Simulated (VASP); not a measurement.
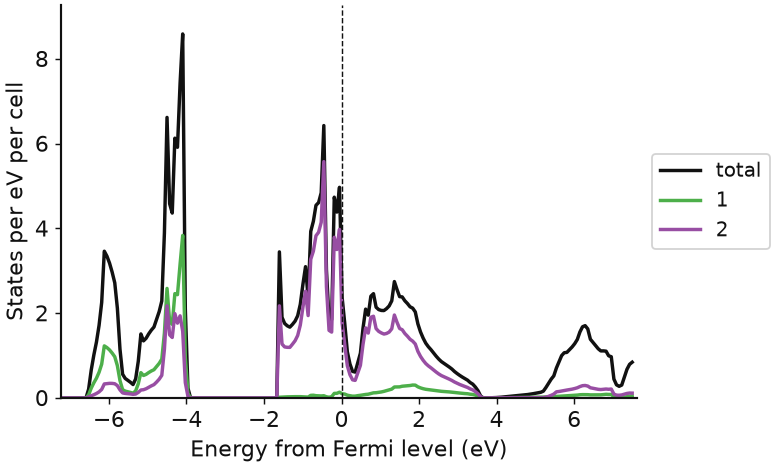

Density of states. Energies are counted from the Fermi level. The partial curves are projected inside the PAW spheres; the rest of the total lies in parts that aren't drawn and between the spheres.

System: zincblende MnS, space group F-43m (No. 216), 2 atoms in the primitive cell; cubic a = 4.978 Å.

Computed with VASP 6.6.1: PBE, VASP PAW PBE potentials, release 64 (Mn_pv, S), no spin polarisation, no spin-orbit coupling, 10×10×10 k mesh in the self-consistent step, 520 eV cutoff, Gaussian smearing of 0.05 eV.

### Assign each number in the legend. The candidates: Mn d, S p.

1 is S p; 2 is Mn d.

### Metal or insulator, and how many states lie at the Fermi level?

It is a metal. The density of states is about 3.2 per eV and cell at the Fermi level (mean within 0.1 eV) and changes fast nearby: within 0.3 eV it runs from 0.62 to 5 per eV and cell.

The density of states was taken on a 15×15×15 mesh with the tetrahedron method. An odd number of electrons without spin polarisation forces a metal; a magnetic or distorted state may lie lower. The run has no spin polarisation, though such a crystal can be magnetic. Semilocal functionals can close the gap of such a compound with an open d shell, so a metal here doesn't prove that the real material is one. The cell was derived from a database entry in an earlier step, so it needn't be the measured one.

Time and hardware: the VASP run behind this (2 atoms in its input) needed 50 s of wall time on one MPI rank of Intel Xeon Platinum 8259CL (Skylake/Cascade Lake). Launch command: `mpirun -np 1 vasp_std > vasp.out`. The host was shared with other jobs.
